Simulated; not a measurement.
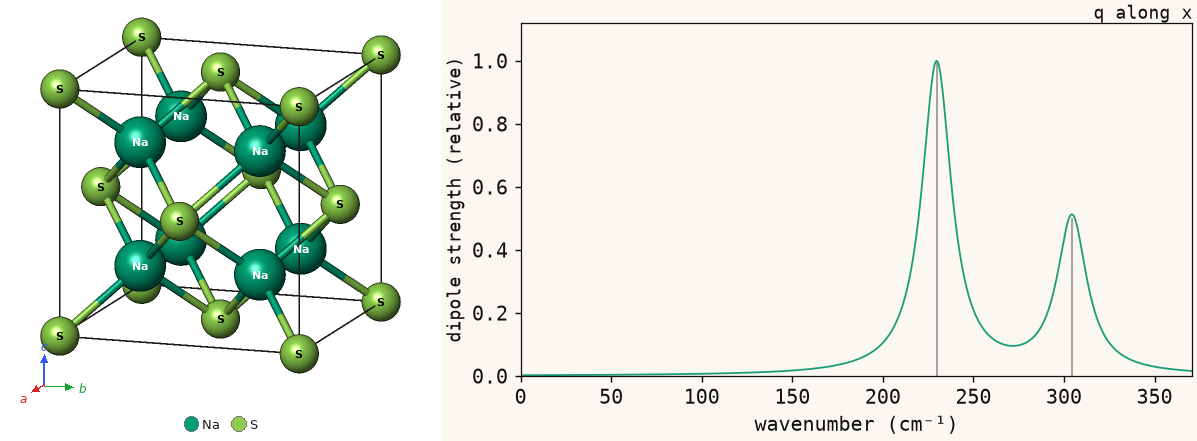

The figure shows the polar optical modes, transverse and longitudinal, approaching the zone centre along x for Na₂S, space group Fm-3m (No. 225). Lines are broadened by Lorentzians of 20 cm⁻¹ full width; the spectrum is scaled to its strongest line. The conventional cell is drawn beside the plot.

The given structure:
```yaml
crystal:
  lattice:
    - [0.00000, 3.18681, 3.18681]
    - [3.18681, 0.00000, 3.18681]
    - [3.18681, 3.18681, 0.00000]
  atoms:
    - { symbol: Na, position: [0.25000, 0.25000, 0.25000] }
    - { symbol: Na, position: [0.75000, 0.75000, 0.75000] }
    - { symbol: S, position: [0.00000, 0.00000, 0.00000] }
```

Computed with an electronic-structure code: optical phonons of an insulator on the approach to the zone centre along x, y and z with the field of polar modes, imaginary frequencies are negative, field response on a mesh refined by the program; plane waves with PAW datasets. Level: PBEsol, no spin polarisation.

wave cutoff 420 eV; k mesh 8×8×8; occupations fixed; pressure 2 GPa.

Which of the stronger lines are transverse and which longitudinal?

The transverse (TO, twofold) lines lie at 229.7 and the longitudinal (LO) ones at 304.4 cm⁻¹, the same along x, y and z by the cubic symmetry.

The computed values:

| at | frequency (cm⁻¹) | degeneracy | dipole strength ((D/Å)²/amu) |
| --- | --- | --- | --- |
| x | 204.1 | 3 | 0 |
| x | 229.7 | 2 | 8.57 |
| x | 304.4 | 1 | 4.29 |

Run time: the PBEsol phonon run behind this took 76 s on one thread of Arm Neoverse V2, with a peak memory of 0.6 GiB. Launch command: `dft run input.yaml --threads 1 --pin off --max-ram 1228MiB --backend cpu --events-out ev --progress --plain --runs-dir out`. The host was shared with other jobs. The program was a development build.
